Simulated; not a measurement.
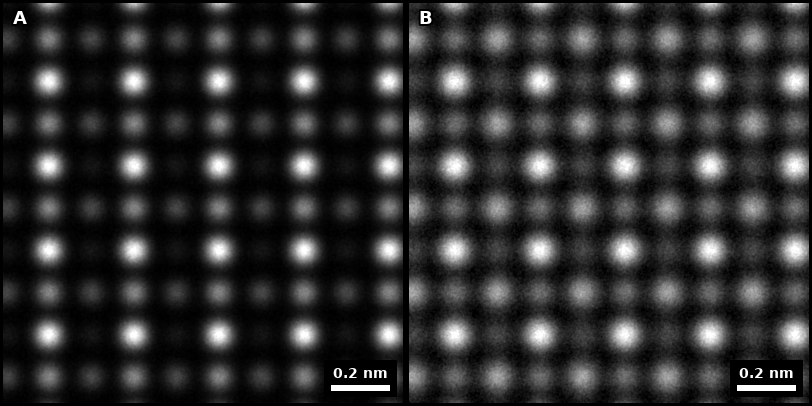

Two simulated images of the same area of AlCr₃B₄ (Pmmm, No. 47) along [001], with a probe of 0.74 Å. One is incoherent Z contrast (Z^1.6 per atom), the other the projected potential of neutral atoms blurred by the probe (iDPC-like, thin sample). Brightness is counted from the darkest point of the image. Shot noise was added. Atomic positions: a calculation's starting geometry.

### Which panel is which, and how can one tell?

A is the Z-contrast image and B the potential image. The columns of 2 B per repeat reach about 7 % of the brightest peak (2 Cr) in A but about 25 % in B, mainly since the potential grows much more slowly with atomic number.

Cost: the calculation behind this (8 atoms in its input) took 10 s of wall time on 2 threads (processor not recorded). The program was a development build.
